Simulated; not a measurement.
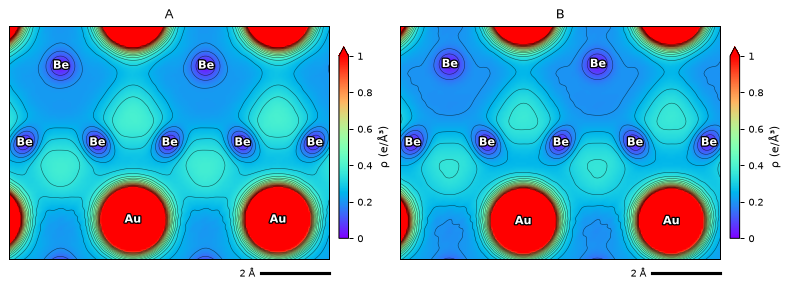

Be₅Au. The valence charge density (pseudo) of two cells that differ in size, on the (101̄) plane of each (indices in the axes of the calculation cell), at one length scale and on one colour scale; one has 8.9 and the other 9.4 Å³ an atom.

Space group F-43m; computed without spin polarisation.

These are results of DFT r2SCAN, scalar-relativistic, plane waves, PAW, not measurements.

The density is the valence pseudo-density of a PAW calculation; it isn't the true density close to the nuclei.

### Which panel shows the smaller cell, and what does the compression change?

Panel A is the smaller cell, by 6 % in volume. From the larger cell to the smaller, the shortest Be–Au contact goes from 2.53 to 2.48 Å, and the density at its midpoint from 0.39 to 0.43 e/Å³; Be–Be goes from 2.16 to 2.12 Å, and the density at its midpoint from 0.3 to 0.32 e/Å³; the pressure goes from 0.0 to 10 GPa.

Time and hardware: of two timed runs behind this (inputs of 6 atoms), the shorter took 43 s of wall time and the longer 63 s, on one thread of Arm Neoverse V1. For example: r2SCAN cell relaxation, 63 s. The hosts were shared, so the times are rough. The program was a development build.
